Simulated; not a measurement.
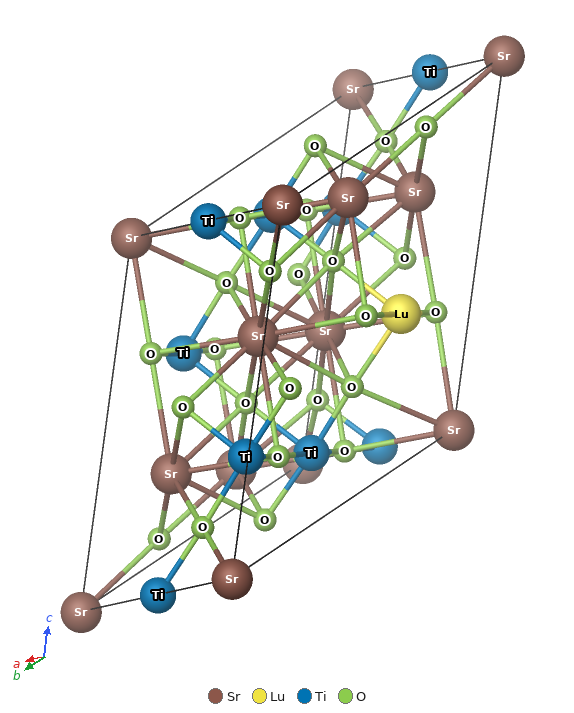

Shown here is a ball-and-stick view of the crystal, taken from a general direction. The parallelepiped is the simulation cell. Cell: a = 6.740 Å, b = 8.701 Å, c = 8.701 Å, α = 113.58°, β = 104.96°, γ = 104.96°.

Characterise what is shown.

- This is Sr7LuTi6O21.
- It belongs to space group R-3 (No. 148) and has a rhombohedral (trigonal R) lattice.
- It has 35 atoms to the cell (7 Sr, 1 Lu, 6 Ti, 21 O).
- The neighbours of Sr are twelve O in a cuboctahedral arrangement at about 2.7 to 2.8 Å. The neighbours of Lu are six O in an octahedral arrangement at about 2.1 Å. Ti is coordinated by six O in an octahedral arrangement at about 1.9 to 2.0 Å.
- Numbers of contacts at bonding distance: O 6.
- The bonds build a three-dimensional framework.

The initial geometry was a structure listed in the Materials Project, repeated into a supercell with a point defect put in. The atoms were relaxed in a fixed cell with DFT PBEsol, scalar-relativistic, plane waves, PAW.

A run of the PBEsol relaxation behind this (35 atoms in its input) took 2.3 min on 8 threads of Arm Neoverse V2, with a peak memory of 2.8 GiB. Command: `dft run input.yaml --threads 8 --pin off --max-ram 16384MiB --backend cpu --events-out ev --progress --plain --runs-dir out`. The host was shared, and the program was a development build.
